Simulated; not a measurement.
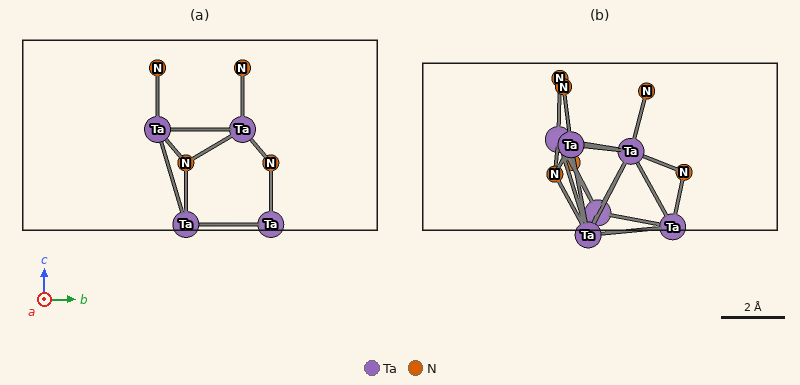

The structure of a wire of composition TaN before (left) and after (right) a relaxation, at one scale.

Style: ball-and-stick. Shown: the cell of the calculation, with the vacuum cut short, along the a axis.

Case: wire along [0 0 1], 12 atoms a period.

Level of theory: DFT PBE, scalar-relativistic, plane waves, PAW.

The input:
```yaml
crystal:
  lattice:
    - [13.7, 0.0, 0.0]
    - [0.0, 12.9, 0.0]
    - [0.0, 0.0, 6.1049970095]
  atoms:
    - { symbol: Ta, position: [0.3274511372, 0.4294672086, 0.0305473921], spin: 0.9 }
    - { symbol: Ta, position: [0.5575162876, 0.4294672086, 0.0305473921], spin: 0.9 }
    - { symbol: Ta, position: [0.4424837124, 0.6410655828, 0.0305473921], spin: 0.9 }
    - { symbol: Ta, position: [0.4424837124, 0.3589344172, 0.5305473921], spin: 0.9 }
    - { symbol: Ta, position: [0.6725488628, 0.3589344172, 0.5305473921], spin: 0.9 }
    - { symbol: Ta, position: [0.5575162876, 0.5705327914, 0.5305473921], spin: 0.9 }
    - { symbol: "N", position: [0.3274511372, 0.4294672086, 0.3544526079], spin: 0.3 }
    - { symbol: "N", position: [0.5575162876, 0.4294672086, 0.3544526079], spin: 0.3 }
    - { symbol: "N", position: [0.4424837124, 0.6410655828, 0.3544526079], spin: 0.3 }
    - { symbol: "N", position: [0.4424837124, 0.3589344172, 0.8544526079], spin: 0.3 }
    - { symbol: "N", position: [0.6725488628, 0.3589344172, 0.8544526079], spin: 0.3 }
    - { symbol: "N", position: [0.5575162876, 0.5705327914, 0.8544526079], spin: 0.3 }
basis:
  ecutwfc: 420
kpoints:
  mp_grid: { grid: [1, 1, 9] }
hamiltonian:
  xc: pbe
scf:
  occupations: { method: gaussian, width: 0.05 }
output:
  forces: true
  stress: true
  eigenvalues: true
  populations: true
  write_density: true
  write_potential: true
  elf: true
  volumetric_format: npy
magnetization:
  spin_polarized: true
relax:
  adjacent_minimum: "off"
  f_tol: 0.02
  max_steps: 45
  cell: { fix: [a, b, alpha, beta, gamma], stress_tol: 0.03 }
```

Run as
```bash
dft run input.yaml --threads 4 --pin off --max-ram 11264MiB --backend cpu --events-out ev --progress --plain --runs-dir out
```

### Describe what moved and what it gained.

N8 moves most relative to the centre of the atoms: 1.00 Å. By element the largest moves are N 1.00 Å, Ta 0.63 Å. Along the periodic axis the drawn cell goes c 6.105 → 5.370 Å (−12.0 %). Near-neighbour distances that change, for instance: Ta1–Ta6 4.750 → 3.354 Å, Ta1–Ta4 3.554 → 2.911 Å, Ta2–Ta5 3.554 → 2.961 Å, Ta3–Ta6 3.554 → 3.002 Å. Bond angles that change, for instance: Ta4–Ta6–N9 90.0° → 127.2°, Ta2–Ta1–N7 90.0° → 115.7°, Ta2–N10–Ta4 120.6° → 97.9°. Over 31 accepted moves (37 points after the start) the energy falls by 6.154 eV per cell of the calculation. The largest force component goes from 3.9 to 0.012 eV/Å. The line search rejected the trial steps at points 5, 16, 29, 31 of the run, counted from 0. The SCF was repeated twice at an unchanged geometry on a basis and grid sized afresh for the cell, which shifted the energy by 18.3 meV per cell of the calculation at most. The program noted that the starting moments weren't kept. The run may lie on a higher electronic state than the lowest, so the end point isn't shown to be the ground-state structure. The run took 28 min on 4 threads of Arm Neoverse V2, with other jobs on the host, peak memory 2.2 GiB.

Limits of the set-up: the k-point mesh may be coarse for a cell with partly filled bands.
